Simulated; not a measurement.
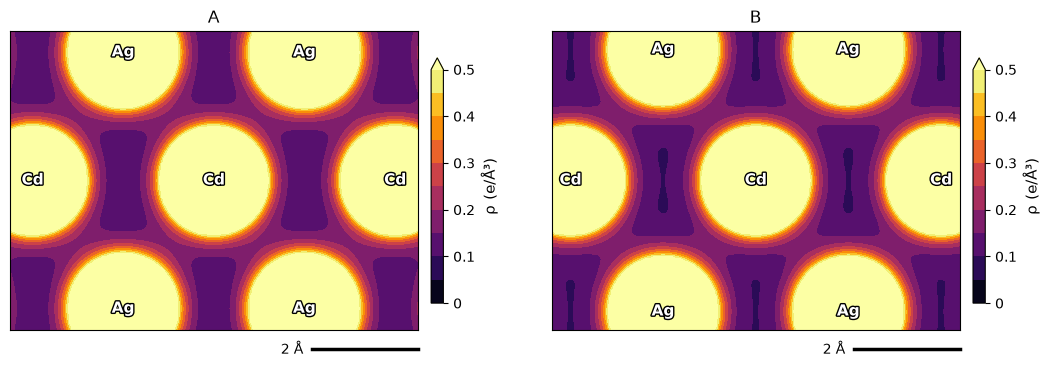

CdAg. The valence electron density of two cells that differ in size, on the (101̄) plane of each (indices in the axes of the calculation cell), at one length scale and on one colour scale: B has 21.4 Å³ an atom and A 20.0.

Level of theory: DFT PBE, scalar-relativistic, plane waves, PAW.

Core electrons are frozen (PAW), and the valence fields are smoothed inside the atomic spheres.

**What changes from the larger cell to the smaller?**

From the larger cell to the smaller, the shortest Cd–Ag contact goes from 3.03 to 2.96 Å, and the density at its midpoint from 0.17 to 0.19 e/Å³; the pressure goes from −5 to −2.0 GPa.

Timing: of two timed runs behind this (PBE single point; inputs of 2 atoms), the shorter took 7.8 s of wall time and the longer 8.2 s, on one thread (processor not recorded). The program was a development build.
